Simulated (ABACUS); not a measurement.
# Be (Beryllium) (P6_3/mmc) in ABACUS: equation of state

Aim: energy against volume of Be (Beryllium) in PBE, for its equilibrium volume and stiffness.

Program: ABACUS 3.10.1. These are calculated values, not measurements. Logs are shortened: lines on timing, memory, paths and dates and some standing lists are left out, and cuts for length are marked.

### Step 1. The crystal as given

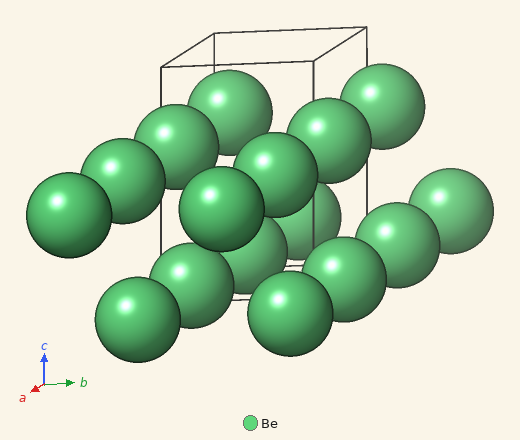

The structure, seen slightly off an axis (beryllium green).

### Step 2. Equation of state, PBE, 7.62 Å³/atom (volume scaled by 0.94)

Input file INPUT:

```
INPUT_PARAMETERS
suffix              Be
calculation         scf
basis_type          pw
pseudo_dir          ./
symmetry            1
dft_functional      pbe
ecutwfc             89
pseudo_rcut         10
nspin               1
nbands              8
ks_solver           dav
smearing_method     fd
smearing_sigma      0.00367493
scf_thr             1e-08
scf_nmax            100
mixing_type         broyden
mixing_beta         0.7
cal_force           1
cal_stress          1
kpar                4
```

Input file STRU:

```
ATOMIC_SPECIES
Be 9.0122 Be.upf

LATTICE_CONSTANT
1.8897261246

LATTICE_VECTORS
2.2386481342 0.0000000000 0.0000000000
-1.1193240671 1.9387261544 0.0000000000
0.0000000000 0.0000000000 3.5110325309

ATOMIC_POSITIONS
Direct

Be
0.0
2
0.6666666667 0.3333333333 0.7500000000 1 1 1
0.3333333333 0.6666666667 0.2500000000 1 1 1
```

Input file KPT:

```
K_POINTS
0
Gamma
13 13 8 0 0 0
```

Potentials or basis: PseudoDojo NC SR 0.4.1 PBE standard, plane waves.

Launch:

```
$ OMP_NUM_THREADS=1 mpirun -np 4 abacus > log
```

running log:

```text
ABACUS v3.10.1

               Atomic-orbital Based Ab-initio Computation at UStc

 ------------------------------------------------------------------------------------

 READING GENERAL INFORMATION
                           global_out_dir = OUT.Be/
                           global_in_card = INPUT
                               pseudo_dir = ./
                              orbital_dir =
                                    DSIZE = 4
                                    GSIZE = 1

 READING UNITCELL INFORMATION
                                    ntype = 1
                  lattice constant (Bohr) = 1.88973
              lattice constant (Angstrom) = 1

 READING ATOM TYPE 1
                               atom label = Be
                      L=0, number of zeta = 1
                      L=1, number of zeta = 1
                      L=2, number of zeta = 1
             number of atom for this type = 2

                        TOTAL ATOM NUMBER = 2
DIRECT COORDINATES
    atom                   x                   y                   z     mag                  vx                  vy                  vz
taud_Be1            0.6666666667        0.3333333333        0.7500000000  0.0000        0.0000000000        0.0000000000        0.0000000000
taud_Be2            0.3333333333        0.6666666667        0.2500000000  0.0000        0.0000000000        0.0000000000        0.0000000000

                          Volume (Bohr^3) = 102.833
                             Volume (A^3) = 15.2383

 Lattice vectors: (Cartesian coordinate: in unit of a_0)
             +2.23865                  +0                  +0
             -1.11932            +1.93873                  +0
                   +0                  +0            +3.51103
 Reciprocal vectors: (Cartesian coordinate: in unit of 2 pi/a_0)
            +0.446698           +0.257901                  -0
                   -0           +0.515803                  -0
                   +0                  -0           +0.284817
 The esolver type has been set to : ksdft_pw

                PAO radial cut off (Bohr) = 10

 Read in pseudopotential file is Be.upf
                     pseudopotential type = NC
          exchange-correlation functional = PBE
                 nonlocal core correction = 0
                        valence electrons = 4
                                     lmax = 1
                           number of zeta = 2
                     number of projectors = 4
                           L of projector = 0
                           L of projector = 0
                           L of projector = 1
                           L of projector = 1
     initial pseudo atomic orbital number = 4

 SETUP THE ELECTRONS NUMBER
            electron number of element Be = 4
      total electron number of element Be = 8
            AUTOSET number of electrons:  = 8
                           occupied bands = 4
                                   NBANDS = 8
                                   NLOCAL = 18

%%%%%%%%%%%%%%%%%%%%%%%%%%%%%%%%%%%%%%%%%%%%%%%%%%%%%%%%%%%%%%%%%%%%%%%%%%%%%%%%%%%%%%%%%%%%%%%%%%%%%%%%%%
 Warning: the number of valence electrons in pseudopotential > 2 for Be: [He] 2s2
 Pseudopotentials with additional electrons can yield (more) accurate outcomes, but may be less efficient.
 If you're confident that your chosen pseudopotential is appropriate, you can safely ignore this warning.
%%%%%%%%%%%%%%%%%%%%%%%%%%%%%%%%%%%%%%%%%%%%%%%%%%%%%%%%%%%%%%%%%%%%%%%%%%%%%%%%%%%%%%%%%%%%%%%%%%%%%%%%%%

 SETUP THE PLANE WAVE BASIS
 energy cutoff for charge/potential (unit:Ry) = 356
            fft grid for charge/potential = [ 25, 25, 40 ]
                        fft grid division = [ 1, 1, 1 ]
        big fft grid for charge/potential = [ 25, 25, 40 ]
                                     nbxx = 25000
                                     nrxx = 25000

 SETUP PLANE WAVES FOR CHARGE/POTENTIAL
                    number of plane waves = 11661
                         number of sticks = 439

 PARALLEL PW FOR CHARGE/POTENTIAL
     PROC   COLUMNS(POT)             PW
        1            439          11661
 --------------- sum -------------------
        1            439          11661
                            number of |g| = 626
                                  max |g| = 32.1923
                                  min |g| = 0

----------- Double Check Mixing Parameters Begin ------------
mixing_type: broyden
mixing_beta: 0.7
mixing_gg0: 1
mixing_gg0_min: 0.1
mixing_ndim: 8
----------- Double Check Mixing Parameters End ------------

 LATTICE VECTORS: (CARTESIAN COORDINATE: IN UNIT OF A0)
             +2.23865                  +0                  +0
             -1.11932            +1.93873                  +0
                   +0                  +0            +3.51103
                       right hand lattice = 1
[... 36 lines left out ...]
                                       S4 = 0
                                       S6 = 2
               POINT GROUP IN SPACE GROUP = D_6h

 SETUP K-POINTS
                                    nspin = 1
                   Input type of k points = Monkhorst-Pack(Gamma)
                                   nkstot = 1352
                       right hand lattice = 1
(for reciprocal lattice: )
                             BRAVAIS TYPE = 4
                     BRAVAIS LATTICE NAME = 04. Hexagonal cell
                                    ibrav = 4
                       right hand lattice = 1
(for k-lattice: )
                             BRAVAIS TYPE = 4
                     BRAVAIS LATTICE NAME = 04. Hexagonal cell
                                    ibrav = 4
                       right hand lattice = 1
                        ROTATION MATRICES = 24
                               nkstot_ibz = 105
K-POINTS REDUCTION ACCORDING TO SYMMETRY
     IBZ    DIRECT_X    DIRECT_Y    DIRECT_Z  WEIGHT  ibz2bz
       1  0.00000000  0.00000000  0.00000000  0.0007       0
       2 -0.07692308  0.07692308  0.00000000  0.0044       1
       3 -0.15384615  0.15384615  0.00000000  0.0044       2
       4 -0.23076923  0.23076923  0.00000000  0.0044       3
       5 -0.30769231  0.30769231  0.00000000  0.0044       4
       6 -0.38461538  0.38461538  0.00000000  0.0044       5
[... 22 lines left out ...]
      29 -0.07692308  0.15384615  0.12500000  0.0089     183
      30 -0.15384615  0.23076923  0.12500000  0.0178     184
[... 75 further k points ...]

                               nkstot now = 105
[... K-POINTS DIRECT COORDINATES: 105 rows ...]

           k-point number in this process = 27
       minimum distributed K point number = 26
[... stars of the k points ...]

[... K-POINTS CARTESIAN COORDINATES: 27 rows ...]

[... K-POINTS DIRECT COORDINATES: 27 rows ...]

 SETUP PLANE WAVES FOR WAVE FUNCTIONS
     energy cutoff for wavefunc (unit:Ry) = 89
              fft grid for wave functions = [ 25, 25, 40 ]
                    number of plane waves = 2201
                         number of sticks = 151

 PARALLEL PW FOR WAVE FUNCTIONS
     PROC   COLUMNS(POT)             PW
        1            151           2201
 --------------- sum -------------------
        1            151           2201

 SETUP NONLOCAL PSEUDOPOTENTIALS IN PLANE WAVE BASIS
 Be non-local projectors:
 projector 1 L=0
 projector 2 L=0
 projector 3 L=1
 projector 4 L=1
      TOTAL NUMBER OF NONLOCAL PROJECTORS = 16

 Init Non-Local PseudoPotential table :
 Init Non-Local-Pseudopotential done.

                                     npwx = 1471

 Make real space PAO into reciprocal space.
       max mesh points in Pseudopotential = 1001
     dq(describe PAO in reciprocal space) = 0.01
                                    max q = 1136

 number of pseudo atomic orbitals for Be is 2
WARNING: norm of atomic wavefunction # 2 of atomic type Be is 0.999955, renormalized

 -------------------------------------------
 SELF-CONSISTENT
 -------------------------------------------
                                 init_chg = atomic

 PW ALGORITHM --------------- ION=   1  ELEC=   1--------------------------------
 Notice: Threshold on eigenvalues was too large.
 hsover_error=0.08 > DRHO=0.0030746
 Origin diag ethr = 0.01
 New diag ethr = 3.84325e-05

 Density error is 0.00308958702299
                          Error Threshold = 3.84324918683e-05
----------------------------------------------------------
     Energy           Rydberg                 eV
----------------------------------------------------------
 E_KohnSham     -55.8181303224       -759.4446240907
 E_Harris       -55.8777019613       -760.2551378194
 E_Fermi        0.6594172881         8.9718324778
----------------------------------------------------------
[... 39 lines left out ...]
 Density error is 1.33654112495e-09
                          Error Threshold = 1.07353830719e-09
----------------------------------------------------------
     Energy           Rydberg                 eV
----------------------------------------------------------
 E_KohnSham     -55.8181205459       -759.4444910744
 E_KS(sigma->0) -55.8180842259       -759.4439969164
 E_Harris       -55.8180487428       -759.4435141435
 E_band         -25.4941569184       -346.8657997958
 E_one_elec     -29.4538088206       -400.7396277623
 E_Hartree      8.3286580474         113.3172061378
 E_xc           -9.8443002190        -133.9385758014
 E_Ewald        -24.8485969138       -338.0825053324
 E_entropy(-TS) -0.0000726399        -0.0009883161
 E_descf        0.0000000000         0.0000000000
 E_exx          0.0000000000         0.0000000000
 E_Fermi        0.6610384327         8.9938892823
----------------------------------------------------------

 charge density convergence is achieved
 final etot is -759.44449107 eV
 EFERMI = 8.9938892823 eV

 STATE ENERGY(eV) AND OCCUPATIONS    NSPIN == 1
 1/27 kpoint (Cartesian) = 0.0000 0.0000 0.0000 (1459 pws)
       1       -90.7417     0.00147929
       2       -90.7087     0.00147929
       3       -2.38859     0.00147929
       4        4.62322     0.00147929
       5        10.4838    1.69309e-16
       6        25.5814        0.00000
       7        25.5814        0.00000
       8        28.5329        0.00000
[... 41 lines left out ...]
 6/27 kpoint (Cartesian) = -0.17181 0.099193 0.0000 (1471 pws)
       1       -90.7189     0.00887574
       2       -90.7035     0.00887574
       3        1.87866     0.00887574
       4        8.46733     0.00887550
       5        10.2132    2.27828e-13
       6        15.6472    1.43830e-60
       7        19.2694        0.00000
       8        19.4033        0.00000

[... levels at 21 further k points ...]

------------------------------------------------------------------------------------------
 TOTAL-FORCE (eV/Angstrom)
------------------------------------------------------------------------------------------
                       Be1         0.0000000000         0.0000000000         0.0000000000
                       Be2         0.0000000000         0.0000000000         0.0000000000
------------------------------------------------------------------------------------------

----------------------------------------------------------------
 TOTAL-STRESS (KBAR)
----------------------------------------------------------------
        59.4461734362         0.0000000000         0.0000000000
        -0.0000000000        59.4461734332         0.0000000000
        -0.0000000000        -0.0000000000        60.9880846409
----------------------------------------------------------------
 TOTAL-PRESSURE: 59.960144 KBAR

 --------------------------------------------
 !FINAL_ETOT_IS -759.4444910744493882 eV
 --------------------------------------------
```

Wall time 4.5 s (4 MPI ranks of AMD EPYC 7R43 (Zen 3), shared host); peak memory 0.24 GiB.

Results:

```yaml
Free_energy: -759.4445 eV
Pressure: 6.0 GPa
Band_gap_on_the_k_mesh: none (metal or under the smearing width)
```

### Step 3. Equation of state, PBE, 7.78 Å³/atom (volume scaled by 0.96)

INPUT is that of step 2.

Input file STRU:

```
ATOMIC_SPECIES
Be 9.0122 Be.upf

LATTICE_CONSTANT
1.8897261246

LATTICE_VECTORS
2.2544137814 0.0000000000 0.0000000000
-1.1272068907 1.9523796054 0.0000000000
0.0000000000 0.0000000000 3.5357589267

ATOMIC_POSITIONS
Direct

Be
0.0
2
0.6666666667 0.3333333333 0.7500000000 1 1 1
0.3333333333 0.6666666667 0.2500000000 1 1 1
```

KPT is that of step 2.

Potentials or basis: PseudoDojo NC SR 0.4.1 PBE standard, plane waves.

Launch:

```
$ OMP_NUM_THREADS=1 mpirun -np 4 abacus > log
```

Run time: 4.2 s. Hardware: 4 MPI ranks of AMD EPYC 7R43 (Zen 3), shared host; peak memory 0.24 GiB.

It converged, with:

```yaml
Free_energy: -759.4538 eV
Pressure: 3.1 GPa
Band_gap_on_the_k_mesh: none (metal or under the smearing width)
```

### Step 4. Equation of state, PBE, 7.94 Å³/atom (volume scaled by 0.98)

INPUT is that of step 3.

Input file STRU:

```
ATOMIC_SPECIES
Be 9.0122 Be.upf

LATTICE_CONSTANT
1.8897261246

LATTICE_VECTORS
2.2699619540 0.0000000000 0.0000000000
-1.1349809770 1.9658447178 0.0000000000
0.0000000000 0.0000000000 3.5601442416

ATOMIC_POSITIONS
Direct

Be
0.0
2
0.6666666667 0.3333333333 0.7500000000 1 1 1
0.3333333333 0.6666666667 0.2500000000 1 1 1
```

KPT is that of step 3.

Launch:

```
$ OMP_NUM_THREADS=1 mpirun -np 4 abacus > log
```

It took 4.2 s on 4 MPI ranks of AMD EPYC 7R43 (Zen 3), shared host; peak memory 0.24 GiB.

Results (log left out):

* Free energy: -759.4573 eV
* Pressure: 0.4 GPa
* Band gap on the k mesh: none (metal or under the smearing width)

### Step 5. Equation of state, PBE, 8.11 Å³/atom

INPUT is that of step 4.

Input file STRU:

```
ATOMIC_SPECIES
Be 9.0122 Be.upf

LATTICE_CONSTANT
1.8897261246

LATTICE_VECTORS
2.2853000000 0.0000000000 0.0000000000
-1.1426500000 1.9791278553 0.0000000000
0.0000000000 0.0000000000 3.5842000000

ATOMIC_POSITIONS
Direct

Be
0.0
2
0.6666666667 0.3333333333 0.7500000000 1 1 1
0.3333333333 0.6666666667 0.2500000000 1 1 1
```

KPT is that of step 4.

Launch:

```
$ OMP_NUM_THREADS=1 mpirun -np 4 abacus > log
```

It took 4.4 s on 4 MPI ranks of AMD EPYC 7R43 (Zen 3), shared host; peak memory 0.24 GiB.

The run converged. Its results:

```
Free energy            : -759.4557 eV
Pressure               : -2.0 GPa
Band gap on the k mesh : none (metal or under the smearing width)
```

### Step 6. Equation of state, PBE, 8.27 Å³/atom (volume scaled by 1.02)

INPUT is that of step 5.

Input file STRU:

```
ATOMIC_SPECIES
Be 9.0122 Be.upf

LATTICE_CONSTANT
1.8897261246

LATTICE_VECTORS
2.3004348782 0.0000000000 0.0000000000
-1.1502174391 1.9922350443 0.0000000000
0.0000000000 0.0000000000 3.6079371156

ATOMIC_POSITIONS
Direct

Be
0.0
2
0.6666666667 0.3333333333 0.7500000000 1 1 1
0.3333333333 0.6666666667 0.2500000000 1 1 1
```

KPT is that of step 5.

Potentials or basis: PseudoDojo NC SR 0.4.1 PBE standard, plane waves.

Launch:

```
$ OMP_NUM_THREADS=1 mpirun -np 4 abacus > log
```

running log:

```text
ABACUS v3.10.1

               Atomic-orbital Based Ab-initio Computation at UStc

 ------------------------------------------------------------------------------------

 READING GENERAL INFORMATION
                           global_out_dir = OUT.Be/
                           global_in_card = INPUT
                               pseudo_dir = ./
                              orbital_dir =
                                    DSIZE = 4
                                    GSIZE = 1

 READING UNITCELL INFORMATION
                                    ntype = 1
                  lattice constant (Bohr) = 1.88973
              lattice constant (Angstrom) = 1

 READING ATOM TYPE 1
[... 314 lines left out ...]
       7        23.7419        0.00000
       8        26.5284        0.00000
[... 41 lines left out ...]
 6/27 kpoint (Cartesian) = -0.16719 0.096529 0.0000 (1582 pws)
       1       -91.7207     0.00887574
       2       -91.7097     0.00887574
       3        1.38843     0.00887574
       4        7.69593     0.00887545
       5        9.37450    7.06641e-13
       6        14.2670    2.25785e-55
       7        17.8549    1.54503e-86
       8        18.0609    2.51352e-88

[... levels at 21 further k points ...]

------------------------------------------------------------------------------------------
 TOTAL-FORCE (eV/Angstrom)
------------------------------------------------------------------------------------------
                       Be1         0.0000000000         0.0000000000         0.0000000000
                       Be2         0.0000000000         0.0000000000         0.0000000000
------------------------------------------------------------------------------------------

----------------------------------------------------------------
 TOTAL-STRESS (KBAR)
----------------------------------------------------------------
       -38.3863375207        -0.0000000000         0.0000000000
        -0.0000000000       -38.3863375196         0.0000000000
         0.0000000000         0.0000000000       -51.1515569662
----------------------------------------------------------------
 TOTAL-PRESSURE: -42.641411 KBAR

 --------------------------------------------
 !FINAL_ETOT_IS -759.4494159459575258 eV
 --------------------------------------------
```

It took 6.1 s on 4 MPI ranks of AMD EPYC 7R43 (Zen 3), shared host; peak memory 0.24 GiB.

What came out:

```
Free energy            : -759.4494 eV
Pressure               : -4.3 GPa
Band gap on the k mesh : none (metal or under the smearing width)
```

### Step 7. Equation of state, PBE, 8.43 Å³/atom (volume scaled by 1.04)

INPUT is that of step 6.

Input file STRU:

```
ATOMIC_SPECIES
Be 9.0122 Be.upf

LATTICE_CONSTANT
1.8897261246

LATTICE_VECTORS
2.3153731856 0.0000000000 0.0000000000
-1.1576865928 2.0051719980 0.0000000000
0.0000000000 0.0000000000 3.6313659352

ATOMIC_POSITIONS
Direct

Be
0.0
2
0.6666666667 0.3333333333 0.7500000000 1 1 1
0.3333333333 0.6666666667 0.2500000000 1 1 1
```

KPT is that of step 6.

Launch:

```
$ OMP_NUM_THREADS=1 mpirun -np 4 abacus > log
```

It took 5.8 s on 4 MPI ranks of AMD EPYC 7R43 (Zen 3), shared host; peak memory 0.24 GiB.

It converged, with:

```
Free energy            : -759.4388 eV
Pressure               : -6.3 GPa
Band gap on the k mesh : none (metal or under the smearing width)
```

### Step 8. Equation of state, PBE, 8.59 Å³/atom (volume scaled by 1.06)

INPUT is that of step 7.

Input file STRU:

```
ATOMIC_SPECIES
Be 9.0122 Be.upf

LATTICE_CONSTANT
1.8897261246

LATTICE_VECTORS
2.3301211831 0.0000000000 0.0000000000
-1.1650605915 2.0179441385 0.0000000000
0.0000000000 0.0000000000 3.6544962781

ATOMIC_POSITIONS
Direct

Be
0.0
2
0.6666666667 0.3333333333 0.7500000000 1 1 1
0.3333333333 0.6666666667 0.2500000000 1 1 1
```

KPT is that of step 7.

Launch:

```
$ OMP_NUM_THREADS=1 mpirun -np 4 abacus > log
```

Wall time 6 s (4 MPI ranks of AMD EPYC 7R43 (Zen 3), shared host); peak memory 0.24 GiB.

Results (log left out):

- Free energy: -759.4241 eV
- Pressure: -8.2 GPa
- Band gap on the k mesh: none (metal or under the smearing width)

### Step 9. Equation of state, PBE

Potentials or basis: PseudoDojo NC SR 0.4.1 PBE standard, plane waves.

This step only gathers the single runs of the series.

Results:

```yaml
Equilibrium_volume: 7.97 Å³/atom
Bulk_modulus_at_fixed_shape_and_positions: 124 GPa
Pressure_derivative_of_the_bulk_modulus: 3.4
```

Energy against volume, from the lowest point:
```tsv
volume (Å³/atom)	energy (meV/atom)
7.619	6.43
7.781	1.79
7.943	0.00
8.105	0.80
8.268	3.96
8.430	9.29
8.592	16.62
```

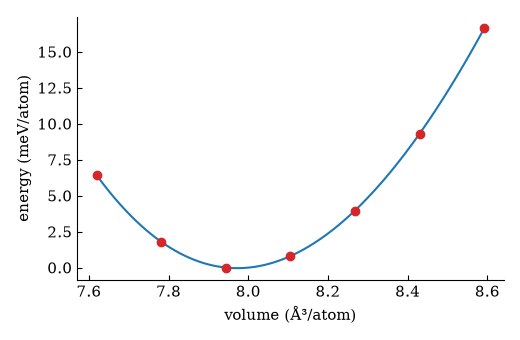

Energy against volume with the fitted curve.

Caveat: the cell was scaled at fixed shape and fractional positions, which overstates the stiffness of a crystal with free parameters, most of all of layers and chains.
